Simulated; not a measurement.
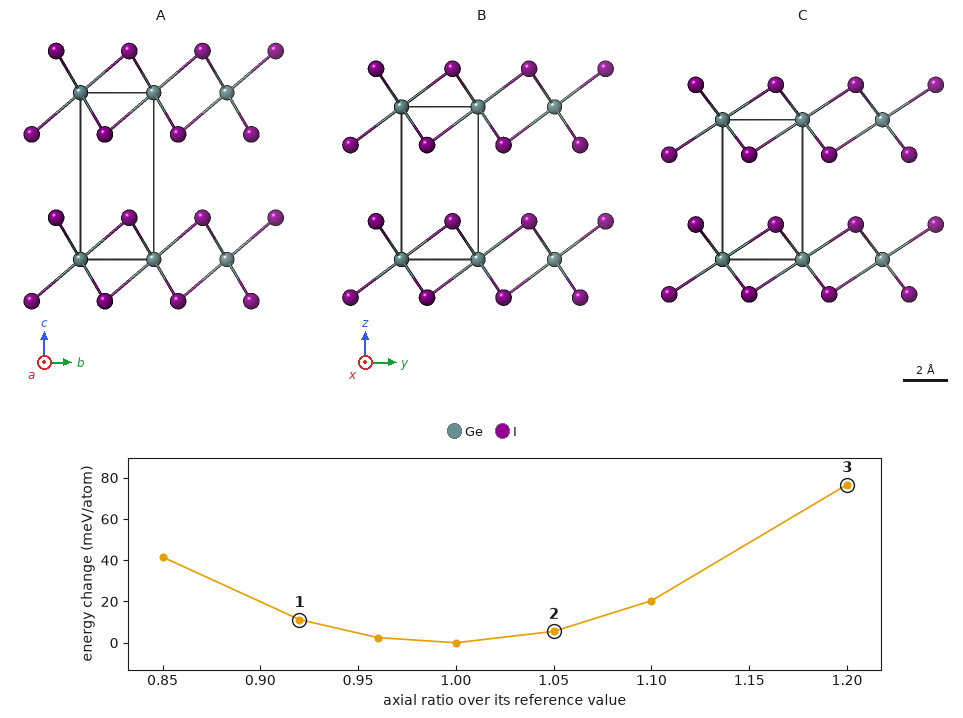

Energy scan for solid GeI2 (P-3m1), in which the ratio of the cell's length along z to its lengths across, counted as 1 for the reference, is changed at fixed volume (a c/a path), with the atoms kept at their fractional coordinates. x, y and z are the Cartesian axes of the input. The frames are shuffled; the numbered points of the plot belong to them. The picture is a ball-and-stick view of the cell of the calculation, repeated 1 × 2 × 1 with one cell outlined, seen along the a axis.

These are results of DFT r2SCAN, scalar-relativistic, plane waves, PAW, not measurements. (plane-wave cutoff 500 eV; k-point mesh 9 × 9 × 6; occupations gaussian; smearing width 0.05 eV; no spin polarisation). Energies (free energies at the smearing named) are counted from the cell as listed in its source, which wasn't relaxed.

Question: Match the frames to the points.

Answer: Point 1 is frame C (the relative ratio 0.92, 11.2 meV/atom); 2 is frame B (the relative ratio 1.05, 5.5 meV/atom); 3 is frame A (the relative ratio 1.20, 76.7 meV/atom). Of the computed points the lowest is at the relative ratio 1.00, 0.0 meV/atom. The end points stand at 41.5 meV/atom (0.85) and 76.7 meV/atom (1.20). The unrelaxed reference is under a pressure of 3.5 GPa. The distortion keeps the space group P-3m1. At the relative ratio 1.20 the cell of the drawing goes a 4.130 → 3.886 Å, b 4.130 → 3.886 Å, c 6.790 → 7.668 Å.

Run times: 7 of the runs behind this (r2SCAN single point; inputs of 3 atoms) took 5.8 to 6.3 s of wall time each (median 6.1 s), on one thread (processor not recorded). The program was a development build.
